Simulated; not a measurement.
System: Be, space group Im-3m (No. 229).

Structure:
```
Be
1.0
    -1.25312    1.25312    1.25312
     1.25312   -1.25312    1.25312
     1.25312    1.25312   -1.25312
Be
1
Direct
  0.00000 0.00000 0.00000
```

Calculation: periodic Kohn-Sham DFT of a crystal at fixed atoms, scaled to the stated factor times the given cell, energy less spherical unpolarised free atoms. Level: PBE.

- method: all-electron LAPW
- relativity: scalar
- k mesh: 23×23×23
- occupations: Fermi–Dirac
- smearing width: 0.03 eV
- basis error target: 0.25 (meV/atom)
- nucleus: Gaussian

V(given) is 7.87 Å³/atom.

Describe the result: the energy less free atoms against V/V(given). The V/V(given) takes the values 0.9400, 0.9405, 0.9600, 0.9700, 0.9800, 0.9900, 1.0000, 1.0100, 1.0200, 1.0300, 1.0400, 1.0600.

A third-order Birch–Murnaghan fit gives V0 = 7.81 Å³/atom, B0 = 124 GPa. The energy less free atoms is −3.6210 eV/atom at V/V(given) 0.9400 and −3.6175 eV/atom at 1.0600; the lowest computed point is at V/V(given) 0.9900 (−3.6301 eV/atom), and no other minimum shows.

| V/V(given) | energy less free atoms (eV/atom) |
| --- | --- |
| 0.9400 | −3.6210 |
| 0.9405 | −3.6212 |
| 0.9600 | −3.6267 |
| 0.9700 | −3.6285 |
| 0.9800 | −3.6297 |
| 0.9900 | −3.6301 |
| 1.0000 | −3.6300 |
| 1.0100 | −3.6293 |
| 1.0200 | −3.6280 |
| 1.0300 | −3.6261 |
| 1.0400 | −3.6237 |
| 1.0600 | −3.6175 |

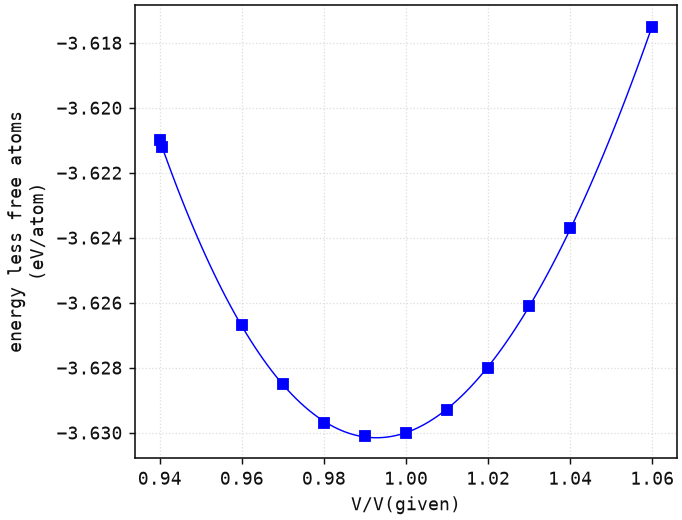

Cost: 12 timed runs behind this needed 4.5 to 5.6 s of wall time each (median 4.7 s), on one thread of Intel Xeon Platinum 8488C (Sapphire Rapids). Launch command: `dft run input.yaml --threads 1 --pin off --max-ram 3072MiB --backend cpu --events-out ev --progress --plain --runs-dir out`. The hosts were shared, and the program was a development build.
